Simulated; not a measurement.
System: AlN, space group Fm-3m (No. 225).

Starting cell:
```
CELL_PARAMETERS angstrom
0.00000 2.03452 2.03452
2.03452 0.00000 2.03452
2.03452 2.03452 0.00000
ATOMIC_POSITIONS crystal
Al 0.50000 0.50000 0.50000
N 0.00000 0.00000 0.00000
```

How it was computed, with an electronic-structure code: deformation of a crystal at fixed volume, lengths along the axis scaled against those across it, fractional coordinates fixed, by plane-wave density functional theory with PAW datasets, free energies less that of the undisturbed cell; scalar-relativistic. Level: PBE, no spin polarisation.

```
       setting                                             value
   wave cutoff                                            420 eV
        k mesh                                          10×10×10
   occupations                                          Gaussian
smearing width                                           0.05 eV
       k shift                            (0, 0, 0) (mesh steps)
         start                                          as given
          path                                          trigonal
axis direction  (0.5774, 0.5774, 0.5774) (Cartesian unit vector)
```

Describe the result: the energy change against relative axial ratio. The relative axial ratio takes the values 0.50, 0.60, 0.71, 0.85, 0.93, 1.00, 1.08, 1.20, 1.41, 1.70, 2.00.

The energy change is 1574 meV/atom at relative axial ratio 0.50 and 3414 meV/atom at 2.00; the lowest computed point is at relative axial ratio 1.00 (0 meV/atom).

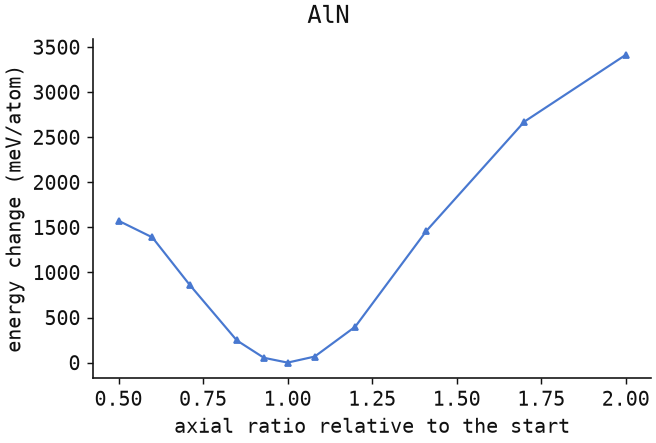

Limits of the calculation: gap closes along the scan on a mesh chosen for the insulator; no spin polarisation, a magnetic state may lie lower; reference crystal is not relaxed.

Run times: 11 of the runs behind this (PBE single point; inputs of 2 atoms) took 0.63 to 1.3 s of wall time each (median 0.9 s), on one thread of AMD EPYC 7R13 (Zen 3). Launch command: `dft run input.yaml --threads 1 --pin off --max-ram 2560MiB --backend cpu --events-out ev --progress --plain --runs-dir out`. The hosts were shared, and the program was a development build.
